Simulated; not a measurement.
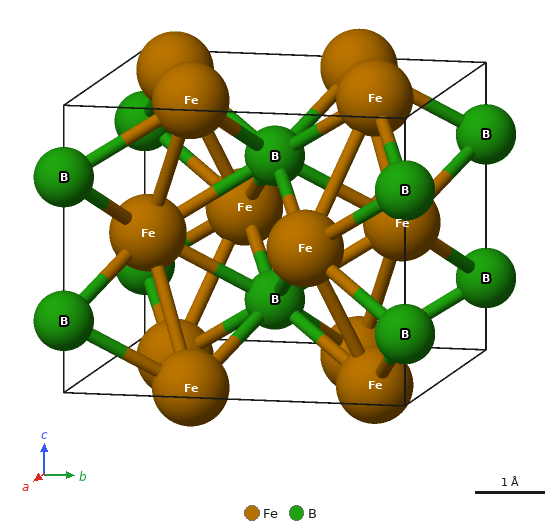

Reference structure: solid Fe₂B (built on the Fe2B-type type). Style: ball-and-stick. Shown: the conventional cell (2 times the calculation's cell), slightly off an axis. Lengths and directions refer to the drawn axes.

Computed with DFT r2SCAN, scalar-relativistic, plane waves, PAW. Settings: plane-wave cutoff 500 eV; k-point mesh 10 × 10 × 10; occupations gaussian; smearing width 0.05 eV; collinear spin.

Change: The cell is strained by +3.0 % along b and none across it (volume +3.0 %), the atoms keeping their fractional coordinates. No relaxation follows.

The input:
```yaml
crystal:
  lattice:
    - [-2.5470729409, 2.6234851291, 2.115571524]
    - [2.5470729409, -2.6234851291, 2.115571524]
    - [2.5470729409, 2.6234851291, -2.115571524]
  atoms:
    - { symbol: Fe, position: [0.6679100452, 0.1679100452, 0.8358200904], spin: 2.7 }
    - { symbol: Fe, position: [0.1679100452, 0.3320899548, 0.5], spin: 2.7 }
    - { symbol: Fe, position: [0.3320899548, 0.8320899548, 0.1641799096], spin: 2.7 }
    - { symbol: Fe, position: [0.8320899548, 0.6679100452, 0.5], spin: 2.7 }
    - { symbol: B, position: [0.25, 0.25, 0.0] }
    - { symbol: B, position: [0.75, 0.75, 0.0] }
basis:
  ecutwfc: 500
  ecutrho_ratio: 4
kpoints:
  mp_grid: { grid: [10, 10, 10] }
hamiltonian:
  xc: r2scan
scf:
  occupations: { method: gaussian, width: 0.05 }
output:
  forces: true
  stress: true
  eigenvalues: true
  populations: true
magnetization:
  spin_polarized: true
```

Command:
```bash
dft run input.yaml --threads 4 --pin off --max-ram 7168MiB --backend cpu --events-out ev --progress --plain --runs-dir out
```

What does the calculation give for the changed structure?

Energy change: +10.7 meV per atom. The pressure goes from 0.1 to −6.9 GPa. The principal stresses (compression positive) are −3.6 GPa along a, −5.0 GPa along c, −12.1 GPa along b. The largest forces, 0.1 eV/Å, act on Fe1, Fe2, Fe3 and Fe4; on Fe1 it points along [−2 3 0]. The absolute magnetisation per cell goes from 10.82 to 11.01 μB (net moment 9.29 and 9.38 μB). Both are metals. Among the bonded contacts that change: B–Fe 2.171 → 2.181 to 2.211 Å, Fe–Fe 2.422 → 2.433 to 2.456 Å. The space group (tolerance 0.01 Å) goes from I4/mcm (No. 140) to Ibam (No. 72).

Drawn alike, the variant:

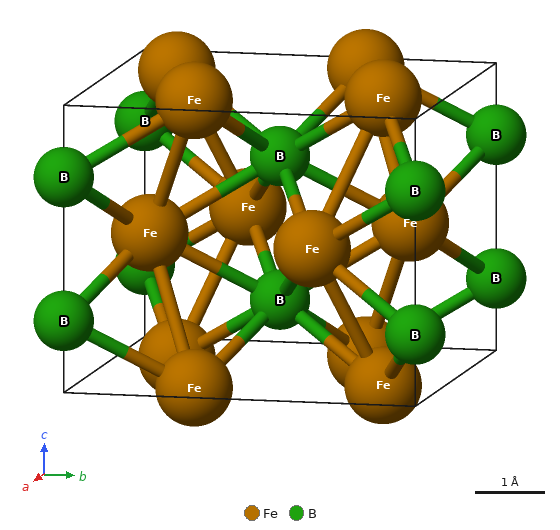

Wall times with 6 atoms in the input: r2SCAN single point, 1.8 min; r2SCAN fixed-volume relaxation, 2.3 min. They ran on 4 threads of Arm Neoverse N1. The times give a sense of scale, and aren't a controlled comparison. The hosts were shared, so the times are rough. The program was a development build.
